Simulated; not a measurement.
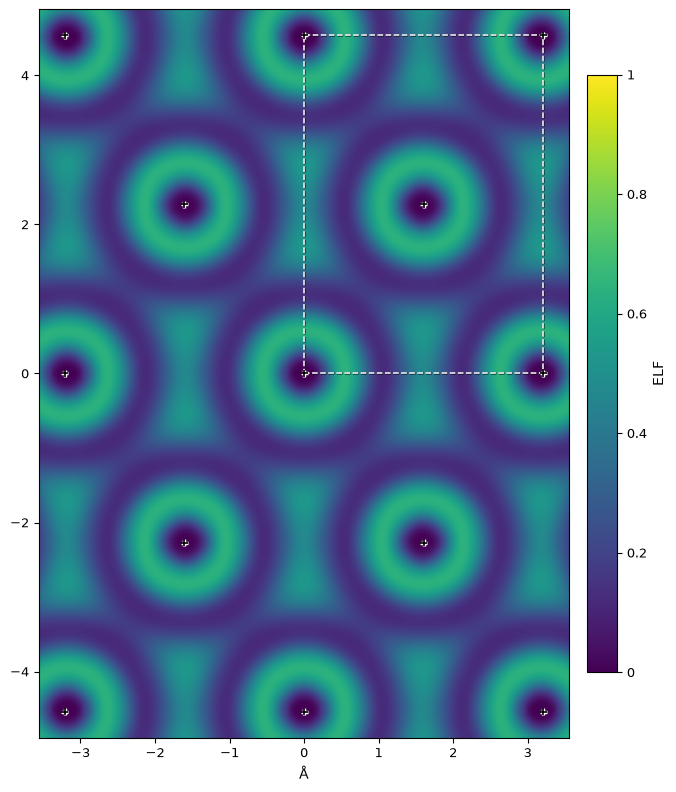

The ELF on a plane through atoms (crosses mark nuclei in the plane).

Computed with DFT PBEsol, scalar-relativistic, plane waves, PAW.

Candidates:
A. Ti3C2, a = 3.04 Å, b = 3.04 Å, c = 14.98 Å, α = 90.00°, β = 90.00°, γ = 120.00°. Space group P6₃/mmc; a cell that goes back to a database of computed crystals (as listed there, or changed since), not necessarily the ambient phase; computed without spin polarisation.
B. Ti, a = 3.21 Å, b = 3.21 Å, c = 3.21 Å, α = 90.00°, β = 90.00°, γ = 90.00°. Space group Im-3m; computed without spin polarisation.

Which candidate gave the map?

Answer. Candidate B: Ti on the (011) plane of the conventional cell, which holds Ti. Ti–Ti (2.78 Å): the ELF is about 0.20 at the midpoint; no localised pair shows between them.

Wall-clock times: PBEsol single point (2 atoms), 0.63 s on 4 threads; PBEsol cell relaxation (10 atoms), 75 s on 2 threads. They ran on Arm Neoverse V2. This isn't a like-for-like benchmark. The hosts were shared with other jobs. The program was a development build.
